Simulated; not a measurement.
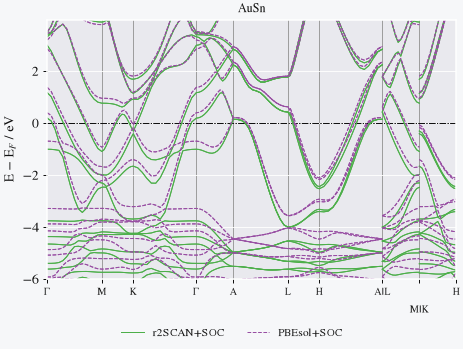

Band structures of NiAs-type AuSn, space group P6_3/mmc, 4 atoms in the cell (a = 4.314 Å, c = 5.512 Å (hexagonal axes)), by two methods on the same cell. Each is counted from its own Fermi level.

> What changes from one method to the other?

Both give a metal. Levels within 1 eV of the Fermi level in either run differ by 0.19 eV on average and by 0.31 eV at most (between Γ and M). Filled levels 1 to 5 eV under it lie 0.45 eV deeper on average in r2SCAN+SOC than in PBEsol+SOC.

Settings. r2SCAN+SOC: built-in PAW, spin-orbit coupling, no magnetisation, 5×5×4 k mesh, 500 eV cutoff, Fermi-Dirac smearing of 0.05 eV. PBEsol+SOC: built-in PAW, spin-orbit coupling, no magnetisation, 7×7×5 k mesh, 420 eV cutoff, Fermi-Dirac smearing of 0.05 eV.

The PAW data sets were made with another functional. r2SCAN+SOC: the k mesh is thin for a metal, so its Fermi level is uncertain.

Of two timed runs behind this (inputs of 4 atoms), the shorter took 1.7 min of wall time and the longer 2.4 min, on 2 threads of Intel Xeon Platinum 8259CL (Skylake/Cascade Lake) or Intel Xeon at 2.5 GHz (Skylake/Cascade Lake). The hosts were shared, and the program was a development build.
